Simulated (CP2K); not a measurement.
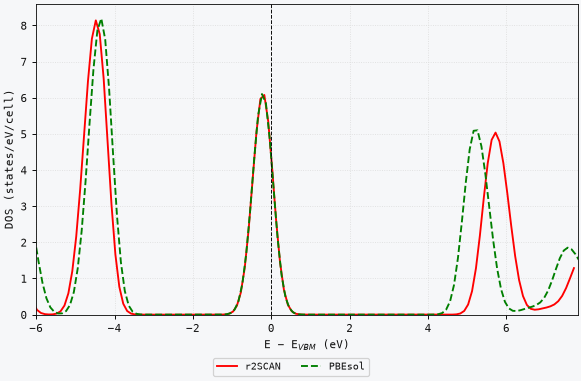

Total densities of states of CSO, space group R3m, 3 atoms in the primitive cell (a = 6.588 Å, c = 6.071 Å (hexagonal axes)), by two methods on the same cell. The DOS curves are built from the levels of the k mesh with Gaussians 0.55 eV wide, which also blur the band edges; ripples of that width can come from the mesh. Each is counted from its own valence-band top.

**How do the methods compare?**

r2SCAN gives a gap of 5.40 eV and PBEsol gives a gap of 4.92 eV.

Settings. r2SCAN: POTENTIAL_UZH S GTH-SCAN-q6, O GTH-SCAN-q6, C GTH-SCAN-q4; TZVP-MOLOPT-SCAN-GTH basis, no spin polarisation, no spin-orbit coupling, 7×7×7 k mesh, Fermi-Dirac smearing of 0.1 eV (CP2K 2026.2). PBEsol: POTENTIAL_UZH S GTH-PBE-q6, O GTH-PBE-q6, C GTH-PBE-q4; TZVP-MOLOPT-PBE-GTH basis, no spin polarisation, no spin-orbit coupling, 7×7×7 k mesh, Fermi-Dirac smearing of 0.026 eV (CP2K 2026.2).

Gaps are the smallest over all k points computed. The basis of atomic orbitals isn't converged, which shifts gaps and empty levels. LDA, GGA and most meta-GGA functionals understate gaps. The cell comes from a database of computed structures, and whether it is the stable form of this composition wasn't checked. PBEsol: the potentials were made for another functional.

Wall-clock times with 3 atoms in the input: PBEsol band structure, 29 s; r2SCAN band structure, 58 s. They ran on one thread of AMD EPYC 7R43 (Zen 3). Launch command: `OMP_NUM_THREADS=1 cp2k.psmp -i cso_bands.inp -o cso_bands.out`. This isn't a like-for-like benchmark. The hosts were shared with other jobs, which can slow a run.
